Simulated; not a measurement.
Geometry relaxation of Ta$_{16}$H$_{3}$N$_{17}$ (part 1 of 5)

The run: geometry relaxation of Ta$_{16}$H$_{3}$N$_{17}$ (slab, 36 atoms in the cell). Method and program: DFT PBE, scalar-relativistic, plane waves, PAW, no spin polarisation.

The structure derives from an entry of the Crystallography Open Database. The input holds or restrains some coordinates. It belongs to a series of runs on one base structure; here: 1 NH3 a cell, inverted, over a bridge N-Ta site. Figures and captions count atoms from 1; the log counts them from 0 in places.

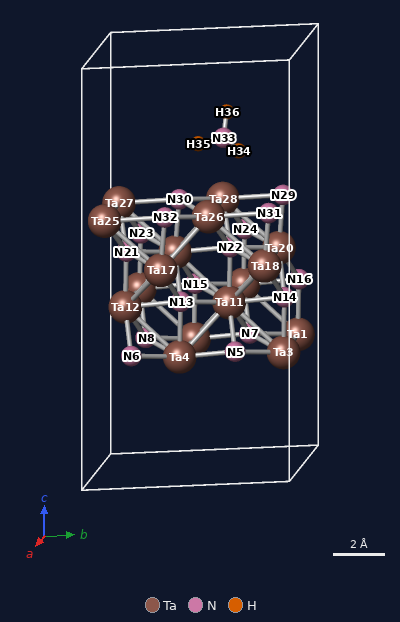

The structure as given in the input (ball-and-stick view of the cell of the calculation, with the vacuum cut short, seen slightly off an axis; atoms are numbered from 1 in the order of the input). An atom can appear more than once, as a periodic image.

Summary:

- outcome: converged under the restraints of the input
- electrons treated: 296
- free energy: −165512.8825 eV
- work function, top face: 2.07 eV
- work function, bottom face: 4.19 eV
- Fermi energy: 4.022 eV
- gap on the k-point mesh: none (metallic)
- final volume: 1170.47 Å³
- work function (upper face): 2.07 eV
- largest force (length of the vector) at the end, held atoms and coordinates included: 0.716 eV/Å
- hardware: 4 threads of Arm Neoverse V2, 24 GiB of memory available, shared host
- wall time: 20 min (CPU time 79 min)
- peak memory: 4.3 GiB

Remarks:

The program warns: the exchange-correlation potential is rough where the density is thin. Spin–orbit coupling is left out, which matters for Ta.

Input file:
```yaml
crystal:
  lattice:
    - [5.9003693593, 0.0, 0.0]
    - [-2.9501846797, 7.7265186178, 0.0]
    - [0.0, 0.0, 25.6741554068]
  atoms:
    - { symbol: Ta, position: [0.216119371, 0.9322387421, 0.3115973972] }
    - { symbol: Ta, position: [0.216119371, 0.4322387421, 0.3115973972] }
    - { symbol: Ta, position: [0.716119371, 0.9322387421, 0.3115973972] }
    - { symbol: Ta, position: [0.716119371, 0.4322387421, 0.3115973972] }
    - { symbol: "N", position: [0.8593432452, 0.7186864905, 0.3240380369] }
    - { symbol: "N", position: [0.8593432452, 0.2186864905, 0.3240380369] }
    - { symbol: "N", position: [0.3593432452, 0.7186864905, 0.3240380369] }
    - { symbol: "N", position: [0.3593432452, 0.2186864905, 0.3240380369] }
    - { symbol: Ta, position: [0.0754626162, 0.6509252325, 0.3862412352] }
    - { symbol: Ta, position: [0.0754626162, 0.1509252325, 0.3862412352] }
    - { symbol: Ta, position: [0.5754626162, 0.6509252325, 0.3862412352] }
    - { symbol: Ta, position: [0.5754626162, 0.1509252325, 0.3862412352] }
    - { symbol: "N", position: [0.7186864905, 0.437372981, 0.3986818749] }
    - { symbol: "N", position: [0.7186864905, 0.937372981, 0.3986818749] }
    - { symbol: "N", position: [0.2186864905, 0.437372981, 0.3986818749] }
    - { symbol: "N", position: [0.2186864905, 0.937372981, 0.3986818749] }
    - { symbol: Ta, position: [0.9357497844, 0.3713859987, 0.4615307379] }
    - { symbol: Ta, position: [0.9357497844, 0.8713859987, 0.4615307379] }
    - { symbol: Ta, position: [0.4357497844, 0.3713859987, 0.4615307379] }
    - { symbol: Ta, position: [0.4357497844, 0.8713859987, 0.4615307379] }
    - { symbol: "N", position: [0.5784585096, 0.1566958803, 0.4736199738] }
    - { symbol: "N", position: [0.5784585096, 0.6566958803, 0.4736199738] }
    - { symbol: "N", position: [0.0784585096, 0.1566958803, 0.4736199738] }
    - { symbol: "N", position: [0.0784585096, 0.6566958803, 0.4736199738] }
    - { symbol: Ta, position: [0.7905878716, 0.0810917293, 0.5348514536] }
    - { symbol: Ta, position: [0.7905878716, 0.5810917293, 0.5348514536] }
    - { symbol: Ta, position: [0.2905878716, 0.0810917293, 0.5348514536] }
    - { symbol: Ta, position: [0.2905878716, 0.5810917293, 0.5348514536] }
    - { symbol: "N", position: [0.4464326971, 0.8928079247, 0.5451280542] }
    - { symbol: "N", position: [0.4464326971, 0.3928079247, 0.5451280542] }
    - { symbol: "N", position: [0.9464326971, 0.8928079247, 0.5451280542] }
    - { symbol: "N", position: [0.9464326971, 0.3928079247, 0.5451280542] }
    - { symbol: "N", position: [-0.0515131187, 0.6757063522, 0.6668107328] }
    - { symbol: H, position: [-0.1314897156, 0.736949827, 0.6409442539] }
    - { symbol: H, position: [-0.1110562355, 0.5454561329, 0.6560060931] }
    - { symbol: H, position: [-0.1254703494, 0.6805369033, 0.7034779565] }
basis:
  ecutwfc: 420
kpoints:
  mp_grid: { grid: [4, 3, 1] }
hamiltonian:
  xc: pbe
scf:
  occupations: { method: gaussian, width: 0.1 }
output:
  forces: true
  eigenvalues: true
  write_density: true
  write_potential: true
  elf: true
  volumetric_format: npy
relax:
  adjacent_minimum: "off"
  f_tol: 0.04
  max_steps: 100
  constraints: [{ sites: [0, 1, 2, 3, 4, 5, 6, 7, 8, 9, 10, 11, 12, 13, 14, 15] }]
efield:
  axis: 3
  dipole_correction: true
  ramp_width: 0.04
```

Launch command:
```bash
dft run input.yaml --threads 4 --pin off --max-ram 10240MiB --backend cpu --events-out ev --progress --plain --runs-dir out
```

Log:
```
Engine: dft, aarch64-unknown-linux-gnu
Pseudopotentials: kind: paw
Pseudopotential: Ta, paw, valence charge 13, recommended cutoff 420 eV (normal), Ta.paw
Pseudopotential: N, paw, valence charge 5, recommended cutoff 420 eV (normal), N.paw
Pseudopotential: H, paw, valence charge 1, recommended cutoff 420 eV (normal), H.paw
Functional definition: PBE
  parameter kappa = 0.804
  parameter beta = 0.06672455060314922
  exchange = pbe_x(kappa = kappa, mu = beta*pi^2/3)
  correlation = pbe_c(beta = beta)
Crystal: 36 atoms, lattice volume = 1170.467 Å³
Basis set: ecut = 420 eV, 22853 PW (Γ), exchange–correlation on 80×120×360 points (8 copies of the dense FFT grid, shifted against one another)
Bands: 184, of which v1, the nominal top of the filled ones, is band 148 counted from 1 (147 counted from 0)
Symmetry: 1 space group operations
Space group: P1 (ITA 1), of the structure as read, at distance tolerance 1.1e-4 Å
k-points: 7 of 12 (time reversal used)
Non-local potential: Ta, projectors of the file, l = 0: 3, l = 1: 2, l = 2: 2, l = 3: 1
Non-local potential: N, projectors of the file, l = 0: 2, l = 1: 2, l = 2: 1
Non-local potential: H, projectors of the file, l = 0: 2, l = 1: 1
PAW form: soft (Blöchl's): semilocal exchange-correlation on the pseudo side does not see the compensation charge
PAW one-centre angular grid: Ta, 590 points (default); XC on 64 Gauss nodes
PAW one-centre angular grid: N, 110 points (default); XC on 64 Gauss nodes
PAW one-centre angular grid: H, 110 points (default); XC on 64 Gauss nodes
Initial density: superposition of atomic densities (neutral atoms: chi_scale 0, normalization atom), corrected by the library's trained network
Initial wavefunctions: pseudopotential atomic-orbital guess
Functional: x = pbe(κ = 0.804, μ = 0.2195149727645171), c = pbe(β = 0.06672455060314922)
SCF iter   1: F=—  HF=-165511.985315 eV  |F-HF|=—  |Δ(HF+E_count)|=         —  Δρ=6.77e-3  dr2=5.07e0  ethr=1.77e-3  p=0.001 e·Å  D=1.17e-4 V/Å  ΔV_dip=-0.00 eV  dr2_dipole=2.42e0  V_vac-E_F(+/−)=3.78/3.78 eV  ⟨swp⟩=8.1  Hψ=6503  notcnv=0  defer=17
efield: sawtooth ramp at fractional position 0.9875 (placed from the atoms, in the widest stretch of the axis that holds none; the zero of the levels goes with the place), width 0.0400; the density the first Hamiltonian is built on has a dipole p = 0.001 e·Å; the dipole correction subtracts the counter field D = 1.17e-4 V/Å, which shifts the + side's vacuum level by -0.00 eV against the − side's; the planar-averaged density in the ramp window peaks in size at 4.0e-5 e/Å³
preconditioner: auto → LDOS  [metal: Δε(μ)=0.004 eV  Ē_g=8.702 eV  σ=0.100 eV  W_gap=0.02  n_scr=182 (ndim 8)  ℏωp=14.1 eV  f_vac=0.599  D(μ)=20.06/eV (n_scr^D=114)  β→1.0]
SCF iter   2: F=—  HF=-165511.851699 eV  |F-HF|=—  |Δ(HF+E_count)|=   1.34e-1  Δρ=3.10e-3  dr2=4.28e-1  ethr=1.71e-3  p=0.164 e·Å  D=2.54e-2 V/Å  ΔV_dip=-0.65 eV  dr2_dipole=9.93e-2  V_vac-E_F(+/−)=3.48/4.13 eV  ⟨swp⟩=2.0  Hψ=1547  notcnv=0  defer=172
SCF iter   3: F=—  HF=-165511.871785 eV  |F-HF|=—  |Δ(HF+E_count)|=   2.01e-2  Δρ=2.06e-3  dr2=1.14e-1  ethr=1.45e-4  p=0.156 e·Å  D=2.42e-2 V/Å  ΔV_dip=-0.62 eV  dr2_dipole=1.31e-2  V_vac-E_F(+/−)=3.48/4.10 eV  ⟨swp⟩=2.3  Hψ=1856  notcnv=0  defer=185
SCF iter   4: F=—  HF=-165511.853195 eV  |F-HF|=—  |Δ(HF+E_count)|=   1.86e-2  Δρ=7.55e-4  dr2=2.17e-2  ethr=3.83e-5  p=0.182 e·Å  D=2.82e-2 V/Å  ΔV_dip=-0.72 eV  dr2_dipole=4.51e-3  V_vac-E_F(+/−)=3.44/4.16 eV  ⟨swp⟩=2.0  Hψ=2112  notcnv=0  defer=160
SCF iter   5: F=—  HF=-165511.852906 eV  |F-HF|=—  |Δ(HF+E_count)|=   2.89e-4  Δρ=3.72e-4  dr2=4.56e-3  ethr=7.35e-6  p=0.186 e·Å  D=2.88e-2 V/Å  ΔV_dip=-0.74 eV  dr2_dipole=8.90e-4  V_vac-E_F(+/−)=3.44/4.18 eV  ⟨swp⟩=2.7  Hψ=2035  notcnv=0  defer=160
SCF iter   6: F=—  HF=-165511.853076 eV  |F-HF|=—  |Δ(HF+E_count)|=   1.71e-4  Δρ=1.26e-4  dr2=3.77e-4  ethr=1.54e-6  p=0.192 e·Å  D=2.98e-2 V/Å  ΔV_dip=-0.76 eV  dr2_dipole=8.10e-7  V_vac-E_F(+/−)=3.42/4.19 eV  ⟨swp⟩=2.4  Hψ=1704  notcnv=0  defer=160
SCF iter   7: F=—  HF=-165511.853214 eV  |F-HF|=—  |Δ(HF+E_count)|=   1.38e-4  Δρ=5.99e-5  dr2=5.60e-5  ethr=1.27e-7  p=0.194 e·Å  D=2.99e-2 V/Å  ΔV_dip=-0.77 eV  dr2_dipole=1.78e-6  V_vac-E_F(+/−)=3.43/4.20 eV  ⟨swp⟩=2.7  Hψ=1843  notcnv=0  defer=160
SCF iter   8: F=-165511.853271 eV  HF=-165511.853259 eV  |F-HF|=1.15e-5  |Δ(HF+E_count)|=   4.54e-5  Δρ=2.48e-5  dr2=5.40e-6  ethr=1.35e-8  p=0.194 e·Å  D=3.00e-2 V/Å  ΔV_dip=-0.77 eV  dr2_dipole=1.71e-7  V_vac-E_F(+/−)=3.43/4.20 eV  ⟨swp⟩=28.0  Hψ=16668  notcnv=0
SCF 1 converged in 8 iterations: F = -165511.853271 eV  dr2 = 5.40e-6
  greatest PAW one-centre occupation: 0.999 electrons in one spin orbital (limit 2), on the Ta atom at site 25 (counted from 0), in its partial waves of l = 0
relax step   1: F+E_penalty+E_count = -165511.85327092 eV  Δ(F+E_penalty+E_count) = +0.000e0 eV  max|allowed force component| = 7.977e-1 eV/Å  Δτ_max = 0.0000 Å  (8 SCF iters, dr2 threshold 4.00e-5 eV, accepted)
Initial density: handed on by an earlier stage of this run
Initial wavefunctions: those handed on with the density
iter 1 solved again at ethr=3.53e-5 eV; its pass at ethr=3.10e-3 eV (dr2=1.04e-1 eV) is discarded
SCF iter   1: F=—  HF=-165511.893807 eV  |F-HF|=—  |Δ(HF+E_count)|=         —  Δρ=4.49e-3  dr2=1.05e-1  ethr=3.53e-5  p=0.194 e·Å  D=3.00e-2 V/Å  ΔV_dip=-0.77 eV  dr2_dipole=5.08e-4  V_vac-E_F(+/−)=3.43/4.20 eV  ⟨swp⟩=2.0  Hψ=4918  notcnv=0  defer=33
efield: sawtooth ramp at fractional position 0.9875 (handed on by an earlier solve), width 0.0400; the density the first Hamiltonian is built on has a dipole p = 0.194 e·Å; the dipole correction subtracts the counter field D = 3.00e-2 V/Å, which shifts the + side's vacuum level by -0.77 eV against the − side's; the planar-averaged density in the ramp window peaks in size at 3.9e-6 e/Å³
preconditioner: auto → LDOS  [metal: Δε(μ)=0.012 eV  Ē_g=8.723 eV  σ=0.100 eV  W_gap=0.07  n_scr=182 (ndim 8)  ℏωp=14.1 eV  f_vac=0.597  D(μ)=24.25/eV (n_scr^D=150)  β→1.0]
SCF iter   2: F=—  HF=-165511.895537 eV  |F-HF|=—  |Δ(HF+E_count)|=   1.73e-3  Δρ=1.60e-3  dr2=3.51e-2  ethr=3.53e-5  p=0.139 e·Å  D=2.14e-2 V/Å  ΔV_dip=-0.55 eV  dr2_dipole=5.09e-6  V_vac-E_F(+/−)=3.65/4.20 eV  ⟨swp⟩=4.0  Hψ=2384  notcnv=0  defer=33
SCF iter   3: F=—  HF=-165511.882684 eV  |F-HF|=—  |Δ(HF+E_count)|=   1.29e-2  Δρ=4.98e-4  dr2=2.71e-3  ethr=1.19e-5  p=0.158 e·Å  D=2.45e-2 V/Å  ΔV_dip=-0.63 eV  dr2_dipole=4.65e-6  V_vac-E_F(+/−)=3.57/4.20 eV  ⟨swp⟩=3.0  Hψ=2484  notcnv=0  defer=39
SCF iter   4: F=—  HF=-165511.882193 eV  |F-HF|=—  |Δ(HF+E_count)|=   4.91e-4  Δρ=1.79e-4  dr2=3.79e-4  ethr=9.15e-7  p=0.159 e·Å  D=2.46e-2 V/Å  ΔV_dip=-0.63 eV  dr2_dipole=5.37e-6  V_vac-E_F(+/−)=3.57/4.20 eV  ⟨swp⟩=3.0  Hψ=2205  notcnv=0  defer=38
SCF iter   5: F=-165511.882117 eV  HF=-165511.882114 eV  |F-HF|=2.89e-6  |Δ(HF+E_count)|=   7.83e-5  Δρ=3.22e-5  dr2=1.73e-5  ethr=1.34e-8  p=0.157 e·Å  D=2.43e-2 V/Å  ΔV_dip=-0.62 eV  dr2_dipole=5.28e-7  V_vac-E_F(+/−)=3.57/4.20 eV  ⟨swp⟩=24.1  Hψ=15462  notcnv=0
SCF 2 converged in 5 iterations: F = -165511.882117 eV  dr2 = 1.73e-5
relax step   2: F+E_penalty+E_count = -165511.88211721 eV  Δ(F+E_penalty+E_count) = -2.885e-2 eV  max|allowed force component| = 6.443e-1 eV/Å  Δτ_max = 0.1948 Å  (5 SCF iters, dr2 threshold 3.98e-5 eV, accepted)
[... from here on the SCF iterations and repeated set-up lines of each step are left out, up to the last step ...]
SCF 3 converged in 5 iterations: F = -165511.882676 eV  dr2 = 5.32e-6
relax step   3: F+E_penalty+E_count = -165511.88267609 eV  Δ(F+E_penalty+E_count) = -5.589e-4 eV  max|allowed force component| = 9.851e-1 eV/Å  Δτ_max = 0.1948 Å  (5 SCF iters, dr2 threshold 2.59e-5 eV, accepted)
SCF 4 converged in 5 iterations: F = -165511.934116 eV  dr2 = 1.74e-5
relax step   4: F+E_penalty+E_count = -165511.93411612 eV  Δ(F+E_penalty+E_count) = -5.144e-2 eV  max|allowed force component| = 1.569e-1 eV/Å  Δτ_max = 0.2000 Å  (5 SCF iters, dr2 threshold 1.00e-4 eV, accepted)
SCF 5 converged in 8 iterations: F = -165511.954225 eV  dr2 = 2.65e-8
relax step   5: F+E_penalty+E_count = -165511.95422514 eV  Δ(F+E_penalty+E_count) = -2.011e-2 eV  max|allowed force component| = 1.576e-1 eV/Å  Δτ_max = 0.2000 Å  (8 SCF iters, accepted)
SCF 6 converged in 8 iterations: F = -165511.968331 eV  dr2 = 9.89e-9
relax step   6: F+E_penalty+E_count = -165511.96833139 eV  Δ(F+E_penalty+E_count) = -1.411e-2 eV  max|allowed force component| = 4.576e-1 eV/Å  Δτ_max = 0.1951 Å  (8 SCF iters, accepted)
SCF 7 converged in 5 iterations: F = -165511.991432 eV  dr2 = 3.65e-6
relax step   7: F+E_penalty+E_count = -165511.99143166 eV  Δ(F+E_penalty+E_count) = -2.310e-2 eV  max|allowed force component| = 3.784e-1 eV/Å  Δτ_max = 0.1932 Å  (5 SCF iters, dr2 threshold 1.00e-4 eV, accepted)
SCF 8 converged in 5 iterations: F = -165512.026968 eV  dr2 = 9.73e-6
relax step   8: F+E_penalty+E_count = -165512.02696778 eV  Δ(F+E_penalty+E_count) = -3.554e-2 eV  max|allowed force component| = 2.847e-1 eV/Å  Δτ_max = 0.1996 Å  (5 SCF iters, dr2 threshold 9.79e-5 eV, accepted)
SCF 9 converged in 5 iterations: F = -165512.063383 eV  dr2 = 7.35e-6
relax step   9: F+E_penalty+E_count = -165512.06338313 eV  Δ(F+E_penalty+E_count) = -3.642e-2 eV  max|allowed force component| = 4.376e-1 eV/Å  Δτ_max = 0.1953 Å  (5 SCF iters, dr2 threshold 4.59e-5 eV, accepted)
SCF 10 converged in 5 iterations: F = -165512.102596 eV  dr2 = 8.93e-6
relax step  10: F+E_penalty+E_count = -165512.10259584 eV  Δ(F+E_penalty+E_count) = -3.921e-2 eV  max|allowed force component| = 5.484e-1 eV/Å  Δτ_max = 0.1953 Å  (5 SCF iters, dr2 threshold 1.00e-4 eV, accepted)
SCF 11 converged in 5 iterations: F = -165512.158674 eV  dr2 = 2.72e-5
relax step  11: F+E_penalty+E_count = -165512.15867448 eV  Δ(F+E_penalty+E_count) = -5.608e-2 eV  max|allowed force component| = 7.426e-1 eV/Å  Δτ_max = 0.1951 Å  (5 SCF iters, dr2 threshold 1.00e-4 eV, accepted)
SCF 12 converged in 6 iterations: F = -165512.237070 eV  dr2 = 8.61e-6
relax step  12: F+E_penalty+E_count = -165512.23706981 eV  Δ(F+E_penalty+E_count) = -7.840e-2 eV  max|allowed force component| = 1.181e0 eV/Å  Δτ_max = 0.1955 Å  (6 SCF iters, dr2 threshold 1.00e-4 eV, accepted)
SCF 13 converged in 5 iterations: F = -165512.395875 eV  dr2 = 8.02e-5
relax step  13: F+E_penalty+E_count = -165512.39587458 eV  Δ(F+E_penalty+E_count) = -1.588e-1 eV  max|allowed force component| = 1.621e0 eV/Å  Δτ_max = 0.1947 Å  (5 SCF iters, dr2 threshold 1.00e-4 eV, accepted)
SCF 14 converged in 6 iterations: F = -165512.623121 eV  dr2 = 2.80e-5
relax step  14: F+E_penalty+E_count = -165512.62312140 eV  Δ(F+E_penalty+E_count) = -2.272e-1 eV  max|allowed force component| = 1.921e0 eV/Å  Δτ_max = 0.1958 Å  (6 SCF iters, dr2 threshold 1.00e-4 eV, accepted)
SCF 15 converged in 5 iterations: F = -165512.785494 eV  dr2 = 6.49e-5
relax step  15: F+E_penalty+E_count = -165512.78549420 eV  Δ(F+E_penalty+E_count) = -1.624e-1 eV  max|allowed force component| = 1.734e0 eV/Å  Δτ_max = 0.1944 Å  (5 SCF iters, dr2 threshold 1.00e-4 eV, accepted)
SCF 16 converged in 5 iterations: F = -165512.869135 eV  dr2 = 6.47e-5
relax step  16: F+E_penalty+E_count = -165512.86913531 eV  Δ(F+E_penalty+E_count) = -8.364e-2 eV  max|allowed force component| = 4.721e-1 eV/Å  Δτ_max = 0.2000 Å  (5 SCF iters, dr2 threshold 1.00e-4 eV, accepted)
SCF 17 converged in 5 iterations: F = -165512.876685 eV  dr2 = 1.16e-5
relax step  17: F+E_penalty+E_count = -165512.87668499 eV  Δ(F+E_penalty+E_count) = -7.550e-3 eV  max|allowed force component| = 1.569e-1 eV/Å  Δτ_max = 0.2000 Å  (5 SCF iters, dr2 threshold 1.65e-5 eV, accepted)
SCF 18 converged in 6 iterations: F = -165512.882484 eV  dr2 = 7.15e-7
relax step  18: F+E_penalty+E_count = -165512.88248366 eV  Δ(F+E_penalty+E_count) = -5.799e-3 eV  max|allowed force component| = 2.778e-2 eV/Å  Δτ_max = 0.0462 Å  (6 SCF iters, dr2 threshold 1.83e-6 eV, accepted)
iter 1 solved again at ethr=2.15e-10 eV; its pass at ethr=3.10e-3 eV (dr2=6.36e-7 eV) is discarded
SCF iter   1: F=—  HF=-165512.882297 eV  |F-HF|=—  |Δ(HF+E_count)|=         —  Δρ=4.28e-6  dr2=6.35e-7  ethr=2.15e-10  p=0.535 e·Å  D=8.27e-2 V/Å  ΔV_dip=-2.12 eV  dr2_dipole=1.27e-7  V_vac-E_F(+/−)=2.07/4.19 eV  ⟨swp⟩=1.0  Hψ=3024  notcnv=0
efield: sawtooth ramp at fractional position 0.9875 (handed on by an earlier solve), width 0.0400; the density the first Hamiltonian is built on has a dipole p = 0.535 e·Å; the dipole correction subtracts the counter field D = 8.27e-2 V/Å, which shifts the + side's vacuum level by -2.12 eV against the − side's; the planar-averaged density in the ramp window peaks in size at 2.5e-6 e/Å³
preconditioner: auto → LDOS  [metal: Δε(μ)=0.045 eV  Ē_g=8.775 eV  σ=0.100 eV  W_gap=0.25  n_scr=182 (ndim 8)  ℏωp=14.1 eV  f_vac=0.602  D(μ)=23.21/eV (n_scr^D=142)  β→1.0]
SCF iter   2: F=—  HF=-165512.882484 eV  |F-HF|=—  |Δ(HF+E_count)|=   1.88e-4  Δρ=4.48e-6  dr2=3.97e-7  ethr=2.15e-10  p=0.535 e·Å  D=8.27e-2 V/Å  ΔV_dip=-2.12 eV  dr2_dipole=7.67e-8  V_vac-E_F(+/−)=2.07/4.19 eV  ⟨swp⟩=3.0  Hψ=2373  notcnv=0
SCF iter   3: F=—  HF=-165512.882484 eV  |F-HF|=—  |Δ(HF+E_count)|=   1.88e-8  Δρ=1.48e-6  dr2=1.03e-7  ethr=1.34e-10  p=0.535 e·Å  D=8.27e-2 V/Å  ΔV_dip=-2.12 eV  dr2_dipole=3.70e-8  V_vac-E_F(+/−)=2.07/4.19 eV  ⟨swp⟩=2.0  Hψ=1733  notcnv=0
SCF iter   4: F=-165512.882484 eV  HF=-165512.882484 eV  |F-HF|=9.05e-9  |Δ(HF+E_count)|=   1.25e-8  Δρ=1.11e-6  dr2=1.55e-8  ethr=3.38e-11  p=0.535 e·Å  D=8.27e-2 V/Å  ΔV_dip=-2.12 eV  dr2_dipole=1.58e-10  V_vac-E_F(+/−)=2.07/4.19 eV  ⟨swp⟩=18.0  Hψ=10206  notcnv=0
SCF 19 converged in 4 iterations: F = -165512.882484 eV  dr2 = 1.55e-8
relax step  19: F+E_penalty+E_count = -165512.88248442 eV  Δ(F+E_penalty+E_count) = -7.543e-7 eV  max|allowed force component| = 2.796e-2 eV/Å  Δτ_max = 0.0000 Å  (4 SCF iters, accepted)
```

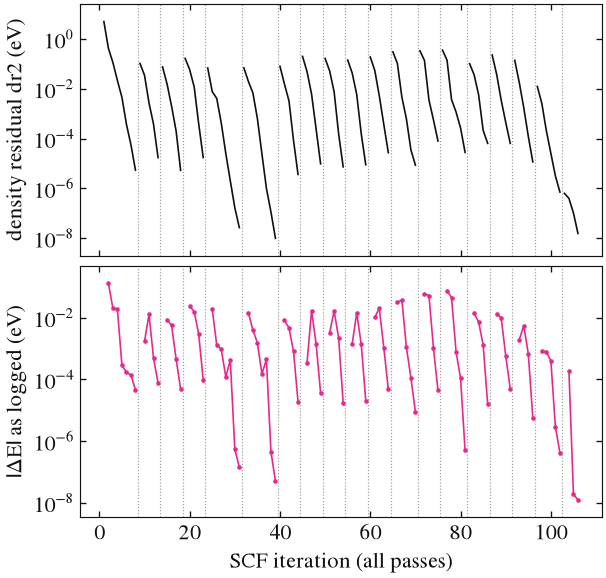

Convergence of the self-consistent field: density residual dr2 and size of the energy change against the SCF iteration. The dotted lines part the SCF passes of the relaxation: geometry steps, rejected trials and re-solves on a re-selected basis. The 19 passes take 4 to 8 iterations each, 106 in all.

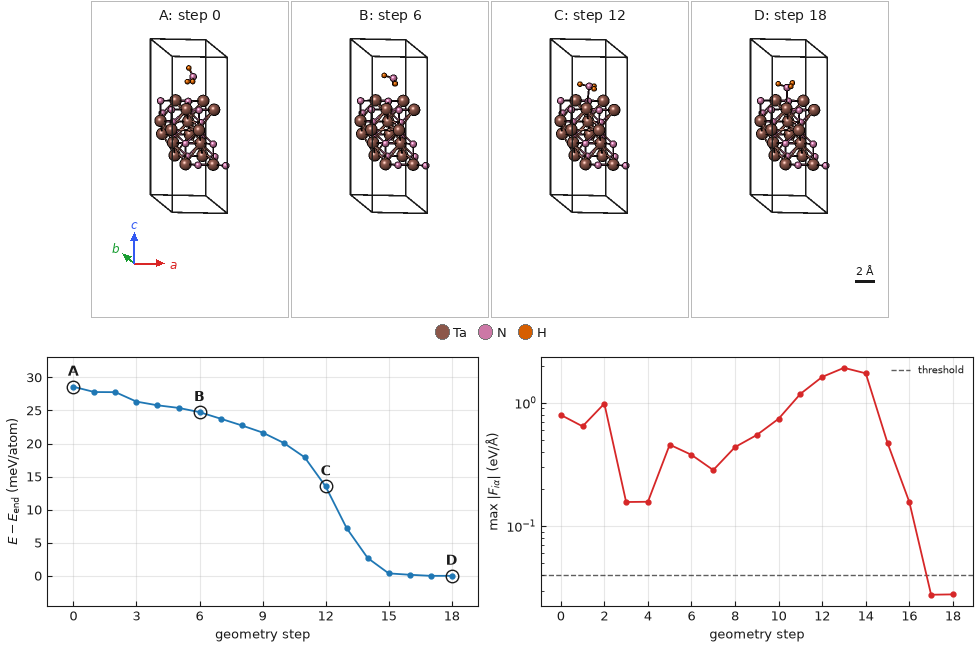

Frames of the restrained relaxation (ball-and-stick view of the cell of the calculation, with the vacuum cut short (origin shifted), seen slightly off an axis) above the curves, on which the letters mark them (the first geometry is step 0 here and step 1 in the log).
